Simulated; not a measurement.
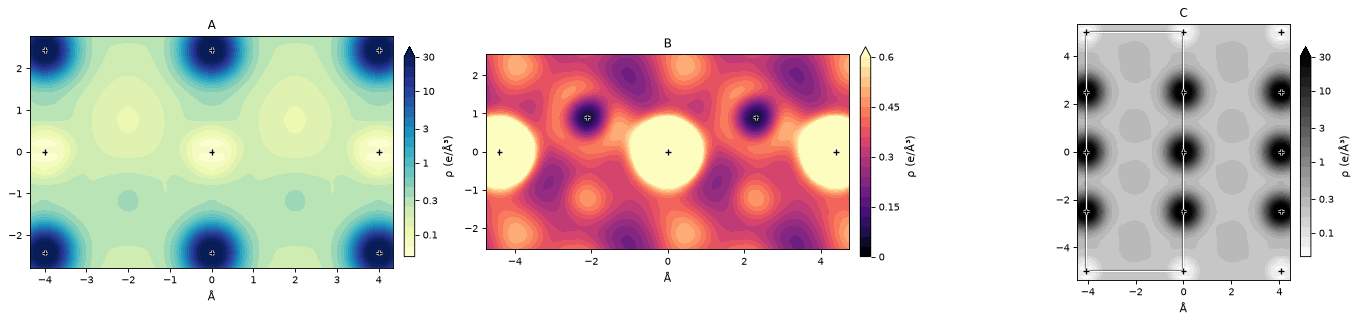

The valence charge density (pseudo) of 3 systems, each on a plane through atoms (crosses mark nuclei in the plane).

All numbers below come from an electronic-structure code, DFT PBEsol, scalar-relativistic, plane waves, PAW.

System 1: FeSi, the (010) plane of the conventional cell. Space group P2₁3; computed without spin polarisation.

System 2: AlCu₃, the (100) plane of the calculation cell. Space group Fm-3m; a cell that goes back to a database of computed crystals (as listed there, or changed since), not necessarily the ambient phase; computed without spin polarisation.

```xyz
12
Lattice="2.8835 -2.8835 0.0000 2.8835 0.0000 -2.8835 5.7669 5.7669 5.7669" Properties=species:S:1:pos:R:3 pbc="T T T"
Al    5.7669    2.8835    2.8835
Al    5.7669    0.0000    0.0000
Al    0.0000    0.0000    0.0000
Cu    8.6504    2.8834    2.8834
Cu    2.8835    2.8835    2.8835
Cu    2.8835    0.0000    0.0000
Cu    7.2087    1.4417    1.4417
Cu    1.4417    1.4417    1.4417
Cu    7.2087    4.3252    4.3252
Cu    4.3252   -1.4418   -1.4418
Cu    4.3252    4.3252    4.3252
Cu    4.3252    1.4418    1.4418
```

System 3: Al₃Ni₂, the (010) plane of the conventional cell. Space group P-3m1; a cell that goes back to a database of computed crystals (as listed there, or changed since), not necessarily the ambient phase; computed without spin polarisation.

```cif
data_structure
_symmetry_space_group_name_H-M 'P 1'
_symmetry_Int_Tables_number 1
_cell_length_a 4.0031
_cell_length_b 4.0031
_cell_length_c 4.8595
_cell_angle_alpha 90.000
_cell_angle_beta 90.000
_cell_angle_gamma 120.000
_cell_volume 67.44
loop_
_atom_site_label
_atom_site_type_symbol
_atom_site_fract_x
_atom_site_fract_y
_atom_site_fract_z
_atom_site_occupancy
Al1 Al 0.00000 0.00000 0.00000 1
Al2 Al 0.33333 0.66667 0.64778 1
Al3 Al 0.66667 0.33333 0.35222 1
Ni1 Ni 0.33333 0.66667 0.14557 1
Ni2 Ni 0.66667 0.33333 0.85443 1
```

**Which map belongs to which system?**

Panel A is system 3, Al₃Ni₂: the plane holds Al and Ni. Al–Ni (2.42 Å): ρ at the midpoint is about 0.34 e/Å³. Panel B is system 1, FeSi: the plane holds Fe and Si. Fe–Si (2.47 Å): the density is about 0.38 e/Å³ at the midpoint. Panel C is system 2, AlCu₃: the plane holds Al and Cu. Al–Cu (2.50 Å): ρ at the midpoint is about 0.28 e/Å³.

Wall times: PBEsol single point (12 atoms), 47 s on 2 threads; PBEsol cell relaxation (2 runs, 5 to 8 atoms), 40 to 57 s each on 1 to 2 threads. They ran on Arm Neoverse V2 or Intel Xeon Platinum 8488C (Sapphire Rapids). Launch command of the longest: `dft run input.yaml --threads 1 --pin off --max-ram 2560MiB --backend cpu --events-out ev --progress --plain --runs-dir out`. The times give a sense of scale, and aren't a controlled comparison. The hosts were shared, and the program was a development build.
